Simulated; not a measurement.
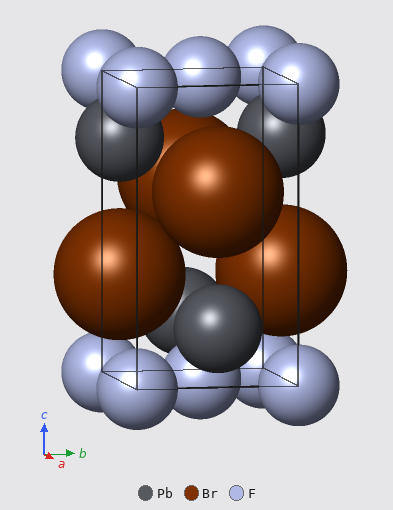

An orthographic space-filling view of the structure, slightly off an axis. Atoms at the boundary of the conventional unit cell (the box) are drawn once for each face, edge or corner they touch. Cell: a = 4.14 Å, b = 4.14 Å, c = 7.59 Å, α = 90.00°, β = 90.00°, γ = 90.00°.

Provenance: a structure as deposited in the Crystallography Open Database, scaled to 97.0 % of the listed volume. The picture shows the end point of a geometry optimisation with DFT, PAW plane waves, PBEsol, spin-orbit.

### Explain the picture.

The material is PbBrF. Its lattice is primitive tetragonal, its space group P4/nmm (No. 129). Type of structure: PbFCl type. Atoms per cell: 6 (2 Pb, 2 Br, 2 F).

Electronic-structure method: DFT, PAW plane waves, PBEsol, spin-orbit. Parameters: wavefunction cutoff 420 eV, a 5×5×3 mesh of k-points, cold smearing of 0.15 eV, no moments seeded, so the run stays non-magnetic, spinor wavefunctions.

### What is the electronic character?

A semiconductor at this level, with a gap of 2.45 eV on the k-mesh.

### What does a Bader analysis give?

Pb +1.33 e; Br -0.57 e; F -0.76 e.

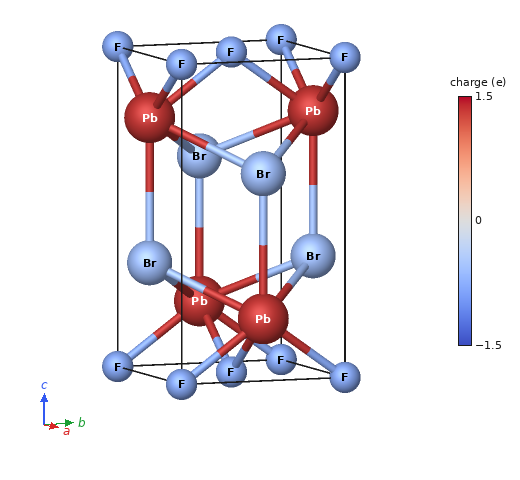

The atoms coloured by those charges. The run's cell of 6 atoms is drawn.

### Is this the optimised geometry for these settings?

Yes. All forces vanish to within 0.01 eV/Å. The pressure is 0.0 GPa, close to zero.

The run behind this (6 atoms in its input) took 75 s of wall time on 2 threads of Arm Neoverse V2. The command was `dft run input.yaml --threads 2 --pin off --max-ram 3584MiB --backend cpu --events-out ev --progress --plain --runs-dir out`. The host was shared with other jobs. The program was a development build.
